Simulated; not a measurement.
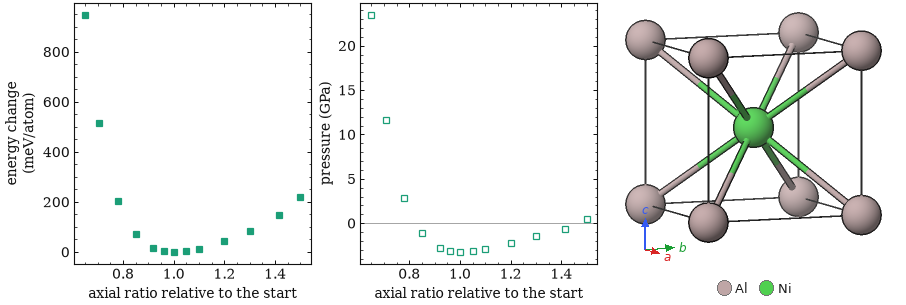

The figure shows the energy change and pressure against relative axial ratio for AlNi, space group Pm-3m (No. 221). The cell is drawn beside the plot.

Structure:
```
CELL_PARAMETERS angstrom
2.88100 0.00000 0.00000
0.00000 2.88100 0.00000
0.00000 0.00000 2.88100
ATOMIC_POSITIONS crystal
Al 0.00000 0.00000 0.00000
Ni 0.50000 0.50000 0.50000
```

Method: deformation of a crystal at fixed volume, lengths along the axis scaled against those across it, fractional coordinates fixed, by plane-wave density functional theory with PAW datasets, free energies less that of the undisturbed cell, pressure positive in compression; scalar-relativistic. Level: PBEsol, no spin polarisation.

wave cutoff 420 eV; k mesh 18×18×18; occupations Gaussian; smearing width 0.15 eV; k shift (0, 0, 0) (mesh steps); start as given; path tetragonal; axis direction (0, 0, 1) (Cartesian unit vector).

Where does the curve of the energy change have its lowest point?

Answer. The lowest computed point is at relative axial ratio 1.000 (0 meV/atom), and no other minimum shows.

How does the pressure vary with relative axial ratio?

Answer. It goes from 23.5 GPa at relative axial ratio 0.650 to 0.5 GPa at 1.500, not monotonically, with a low of −3.2 GPa at 1.000, and changes sign near 0.83 and 1.46.

Caveats: no spin polarisation, a magnetic state may lie lower; reference crystal is not relaxed.

The computed values:

```tsv
axial ratio relative to the start	energy change (meV/atom)	pressure (GPa)
0.650	948	23.5
0.707	517	11.7
0.780	206	2.9
0.850	70	-1.1
0.920	15	-2.8
0.960	3	-3.1
1.000	0	-3.2
1.050	4	-3.1
1.100	13	-2.9
1.200	43	-2.2
1.300	84	-1.5
1.414	148	-0.6
1.500	219	0.5
```

Time and hardware: 13 of the runs behind this (PBEsol single point; inputs of 2 atoms) took 3.2 to 12 s of wall time each (median 8.6 s), on one thread of Arm Neoverse V2. Launch command: `dft run input.yaml --threads 1 --pin off --max-ram 2560MiB --backend cpu --events-out ev --progress --plain --runs-dir out`. The hosts were shared, and the program was a development build.
